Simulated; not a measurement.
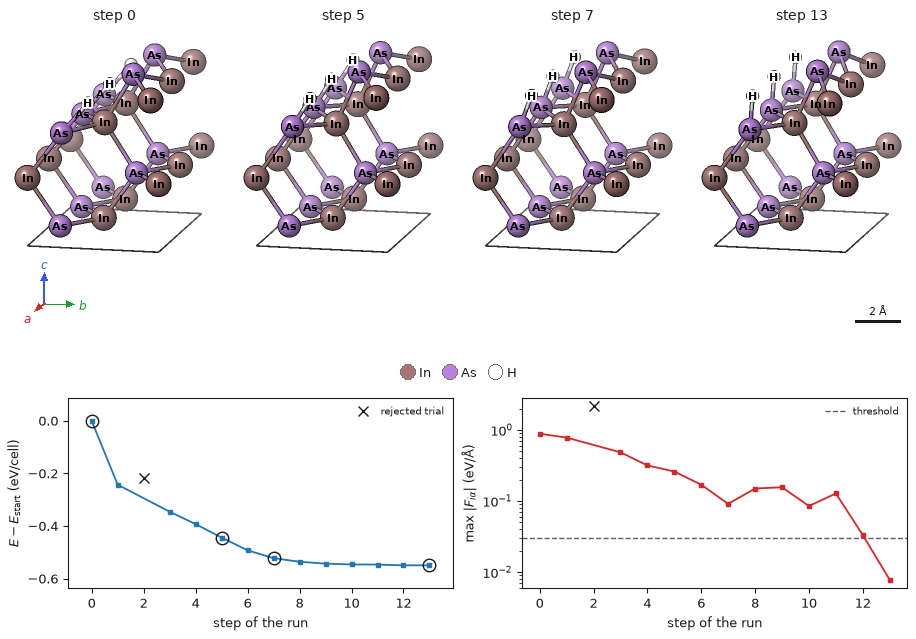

Frames of a constrained relaxation of a slab of composition In4As4H (cut from the F-43m phase), marked on the history of the run. The picture is a ball-and-stick view of the 2 × 1 repeat of the cell, outlined in the plane, without the vacuum, seen slightly off an axis.

Case: H put at a hollow As-As-In site. The slab is the (1 1 0) face of InAs with H on it. 4 atoms are held fixed.

These are results of an electronic-structure code, DFT PBEsol, scalar-relativistic, plane waves, PAW, not measurements.

Input file:
```yaml
crystal:
  lattice:
    - [4.3044884345, 0.0, 0.0]
    - [0.0, 6.0874659232, 0.0]
    - [0.0, 0.0, 25.4567326518]
  atoms:
    - { symbol: In, position: [0.5, 0.5, 0.3338998809] }
    - { symbol: As, position: [0.0, 0.25, 0.3338998809] }
    - { symbol: In, position: [0.0, 0.0, 0.4184450677] }
    - { symbol: As, position: [0.5, 0.75, 0.4184450677] }
    - { symbol: In, position: [0.5, 0.5069416007, 0.5076704798] }
    - { symbol: As, position: [0.0, 0.2589646507, 0.5027477992] }
    - { symbol: In, position: [0.0, -0.0614639149, 0.5698342569] }
    - { symbol: As, position: [0.5, 0.7253852038, 0.5973610963] }
    - { symbol: H, position: [0.0, 0.4631021643, 0.5596500509] }
basis:
  ecutwfc: 420
kpoints:
  mp_grid: { grid: [7, 5, 1] }
hamiltonian:
  xc: pbesol
scf:
  occupations: { method: gaussian, width: 0.1 }
output:
  forces: true
  eigenvalues: true
relax:
  adjacent_minimum: "off"
  f_tol: 0.03
  max_steps: 70
  constraints: [{ sites: [0, 1, 2, 3] }]
efield:
  axis: 3
  dipole_correction: true
  ramp_width: 0.04
```

Command:
```bash
dft run input.yaml --threads 2 --pin off --max-ram 5120MiB --backend cpu --events-out ev --progress --plain --runs-dir out
```

Q: Describe the path.

A: Over 12 accepted moves (13 points after the start) the energy falls by 0.549 eV per cell of the calculation. The largest force component left free by the constraints goes from 0.89 to 0.0078 eV/Å. The line search rejected the trial step at point 2 of the run, counted from 0. H9 moves most: 1.09 Å at 75° to the normal (+c side). Largest moves by element: H 1.09 Å, In 0.41 Å, As 0.19 Å. The cell doesn't change. Some distances before and after: As6–H9 1.909 → 1.561 Å, In3–As6 2.663 → 2.844 Å, As6–In7 2.593 → 2.762 Å, As4–In5 2.711 → 2.619 Å. Bond angles that change, for instance: In3–As6–H9 175.7° → 148.9°, In7–As6–H9 89.4° → 64.6°, In5–As6–H9 65.8° → 88.9°. From step 0 to 5: H9 moves most (0.38 Å), energy −0.444 eV per cell of the calculation. From step 5 to 7: H9 moves most (0.38 Å), energy −78.2 meV per cell of the calculation. From step 7 to 13: H9 moves most (0.37 Å), energy −27.3 meV per cell of the calculation.

```tsv
step	E − E(0), meV/atom	largest force component, eV/Å	note
0	0.00	0.8857	
1	-26.95	0.7803	
2	-23.94	2.1423	rejected
3	-38.36	0.4851	
4	-43.61	0.3169	
5	-49.29	0.2601	
6	-54.67	0.1698	
7	-57.98	0.0913	
8	-59.49	0.1501	
9	-60.30	0.1562	
10	-60.63	0.0850	
11	-60.70	0.1280	
12	-61.00	0.0332	
13	-61.02	0.0078
```

Limits of the set-up: the periodic images lie only 4.3 Å apart, so the values are limited by the cell's size.

Timing: the PBEsol relaxation behind this (9 atoms in its input) took 7 min on 2 threads of Intel Xeon Platinum 8488C (Sapphire Rapids), with a peak memory of 1.2 GiB. The host was shared, and the program was a development build.
